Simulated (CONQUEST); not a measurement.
**Density-of-states run, with input and output: HgPd**

HgPd (2 atoms in the cell), computed with Kohn-Sham DFT of a periodic cell, PBE, PseudoDojo NC PBE, no spin polarisation (CONQUEST 1.3).

The structure derives from an entry of the Crystallography Open Database. It belongs to a series of runs on one base structure; here: atoms moved at random by about 0.02 A.

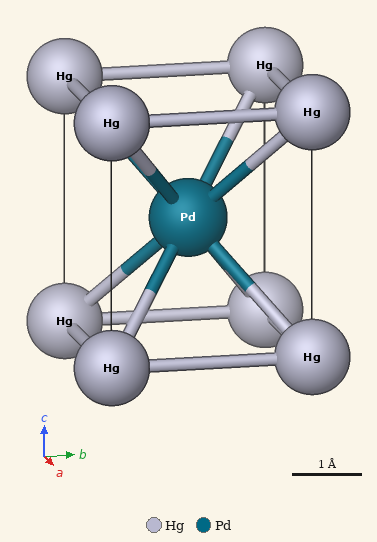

The input geometry (ball-and-stick view of the cell of the calculation, seen slightly off an axis).

### The input
```
IO.Title HgPd
IO.Coordinates coords.dat
IO.FractionalAtomicCoords F
IO.Iprint 2
IO.Iprint_init 1
General.NumberOfSpecies 2
General.PseudopotentialType hamann
AtomMove.TypeOfRun static
AtomMove.FullStress T
Grid.GridCutoff 120
DM.SolutionMethod diagon
Diag.MPMesh T
Diag.GammaCentred T
Diag.MPMeshX 6
Diag.MPMeshY 6
Diag.MPMeshZ 5
Diag.kT 0.00183747
minE.SCTolerance 1e-6
SC.MaxIters 100
IO.AtomChargeOutput T
IO.writeDOS T
IO.write_proj_DOS T
IO.DumpChargeDensity T
IO.DumpTotPot T
%block ChemicalSpeciesLabel
1 200.590 Hg
2 106.420 Pd
%endblock
```

Machine: 1 thread of Intel Xeon @ 2.50GHz (Skylake/Cascade Lake), 16 GiB of memory available, shared host.

Launched with:
```bash
Conquest, then PostProcessCQ with the Process lines added to Conquest_input
```

### The program's output
```
Simulation cell dimensions:     5.7183 a0 x     5.7183 a0 x     6.9958 a0

      Atomic coordinates (a0)
         Atom         X         Y         Z  Species
            1    0.0248    0.0105    0.0112        1
            2    2.8839    2.8598    3.4861        2

         Monkhorst-Pack mesh:   6 x   6 x   5 gamma-centred
        This calculation includes non-local pseudopotentials,
         with a maximum core radius of      7.49289703

    Job title: HgPd
    Job to be run: static calculation

    Ground state search:
      Support functions represented with PAO basis
      1:1 PAO to SF mapping
      Non-spin-polarised electrons
      Solving for the K matrix using diagonalisation
      Using Fermi-Dirac smearing

    Integration grid size:     32 x   32 x   36

    Integration grid spacing:  0.179 a0 x 0.179 a0 x 0.194 a0

    Number of species:  2
    --------------------------------------------------------
    |   #  mass (au)  Charge (e)  SF Rad (a0)  NSF  Label  |
    --------------------------------------------------------
    |   1    200.590      20.000        6.996   10  Hg     |
    |   2    106.420      18.000        7.773   10  Pd     |
    --------------------------------------------------------
          SCF tolerance:                 0.00000100
          SCF iterations:               100

    The functional used will be GGA PBE96

           radial cut-off to be used is taken to be max PAO cut-off radius for this species:    6.619361

           greatest ang. mom. for making density from PAOs:  2

           radial cut-off to be used is taken to be max PAO cut-off radius for this species:    7.492897

           greatest ang. mom. for making density from PAOs:  2
    Minimum blocs/proc is      576. Maximum blocs/proc is      576
    set_atom_dens: In set_atomic_density, electrons :      38.000000000000
 matrix_size & matrix_size_padH =           20          20

    Screened ion int: energy:    -242.542369054932 Ha

    new_SC_potl: Starting.  Tolerance:  0.10000E-05

    PulayMixSC: Starting Pulay mixing, A_up =  0.500 A_dn =  0.500
    PulayMixSC: Spin non-polarised calculation.
          Harris-Foulkes Energy            :      -302.014472762253035 Ha
          GroundState Energy (E-(1/2)TS)   :      -302.014534052671138 Ha
          Free Energy (E-TS)               :      -302.014595343089240 Ha
          DFT Total Energy                 :      -301.906722229182208 Ha
          Total number of electrons        :        37.999999999999744
    PulayMixSC: Pulay iteration     1 residual:              0.31533E-02
          Harris-Foulkes Energy            :      -301.957975923997651 Ha
          GroundState Energy (E-(1/2)TS)   :      -301.958084488468444 Ha
          Free Energy (E-TS)               :      -301.958193052939180 Ha
          DFT Total Energy                 :      -301.957022746834753 Ha
          Total number of electrons        :        38.000009842027843
    PulayMixSC: Pulay iteration     2 residual:              0.71779E-03
          Harris-Foulkes Energy            :      -301.957260986351912 Ha
          GroundState Energy (E-(1/2)TS)   :      -301.957388159693494 Ha
          Free Energy (E-TS)               :      -301.957515333035076 Ha
          DFT Total Energy                 :      -301.957067551438399 Ha
          Total number of electrons        :        38.000013063597962
    PulayMixSC: Pulay iteration     3 residual:              0.33902E-03
          Harris-Foulkes Energy            :      -301.957065862158174 Ha
          GroundState Energy (E-(1/2)TS)   :      -301.957202731618963 Ha
          Free Energy (E-TS)               :      -301.957339601079752 Ha
          DFT Total Energy                 :      -301.957065108766699 Ha
          Total number of electrons        :        38.000017065867652
    PulayMixSC: Pulay iteration     4 residual:              0.20296E-04
          Harris-Foulkes Energy            :      -301.957067123982597 Ha
          GroundState Energy (E-(1/2)TS)   :      -301.957203052065211 Ha
          Free Energy (E-TS)               :      -301.957338980147767 Ha
          DFT Total Energy                 :      -301.957067112932123 Ha
          Total number of electrons        :        38.000015907011637
    PulayMixSC: Pulay iteration     5 residual:              0.27935E-05
          Harris-Foulkes Energy            :      -301.957066750944080 Ha
          GroundState Energy (E-(1/2)TS)   :      -301.957202879537363 Ha
          Free Energy (E-TS)               :      -301.957339008130646 Ha
          DFT Total Energy                 :      -301.957066749669025 Ha
          Total number of electrons        :        38.000016030192668
    PulayMixSC: Pulay iteration     6 residual:              0.50364E-06
    PulayMixSC: Reached SCF tolerance of  0.50364E-06 after      6 iterations
      | Number of electrons      =        38.000016
      |* band energy as 2Tr[K.H] =       -46.949316723313395 Ha
      |  screened ion-ion energy =      -242.542369054931953 Ha
      |  Ha correction           =        -1.600390467231124 Ha
      |  XC correction           =       -10.864994457621288 Ha
      | GS Energy as E-(1/2)TS   =      -301.957202879537363 Ha
      | Free Energy as E-TS      =      -301.957339008130646 Ha
      |* Harris-Foulkes energy   =      -301.957066750944080 Ha
      |* DFT total energy        =      -301.957066749669025 Ha
      |  estimated accuracy      =        -0.000000001275055 Ha
    get_E_and_F: Change in energy during last step of electronic optimisation:  0.37304E-06

    BIBLIOGRAPHY: Please consider citing the following references in the conquest.bib file

    CONQUEST:         Bowler2002pt, Miyazaki2004, Nakata2020
    Basis:            Bowler2019
    DM:               Bowler:2006xr
    Pseudopotentials: Hamann2013, Bowler2019
    XC functional:    Perdew1996
```

### File coords.dat
```
    5.7183112531     0.0000000000     0.0000000000
    0.0000000000     5.7183112531     0.0000000000
    0.0000000000     0.0000000000     6.9957661134
2
  0.0247888793   0.0105102561   0.0112282046 1 T T T
  2.8838587312   2.8597560492   3.4860532162 2 T T T
```

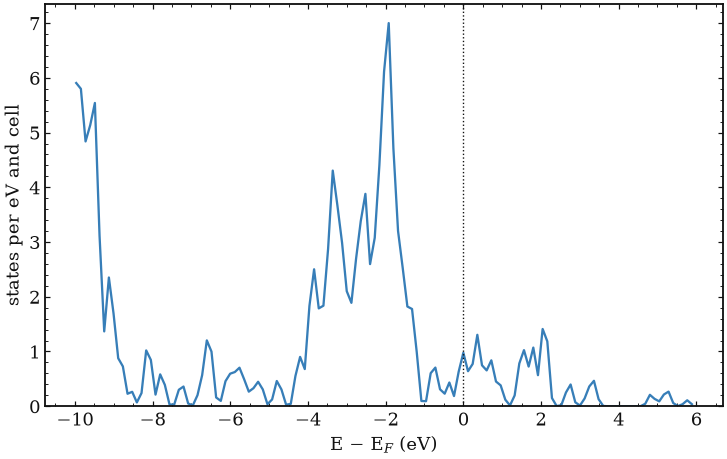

Density of states from the levels on the mesh of the run, whose fine structure reflects that mesh, with energies from the Fermi level of the run. At the top of the window the curve may fall because the computed bands end.

### Summary

```csv
quantity,value
outcome,converged
space group (tolerance 0.01 Å),Pm (6)
electrons treated,38
free energy,−8216.6778 eV
Fermi energy of the self-consistent step,−1.094 eV
gap on the k-point mesh,none (metallic)
wall time,16 s
peak memory,0.2 GiB
```

### Remarks

Points of doubt noted for this run: small atomic basis. Spin–orbit coupling is left out, which matters for Hg.
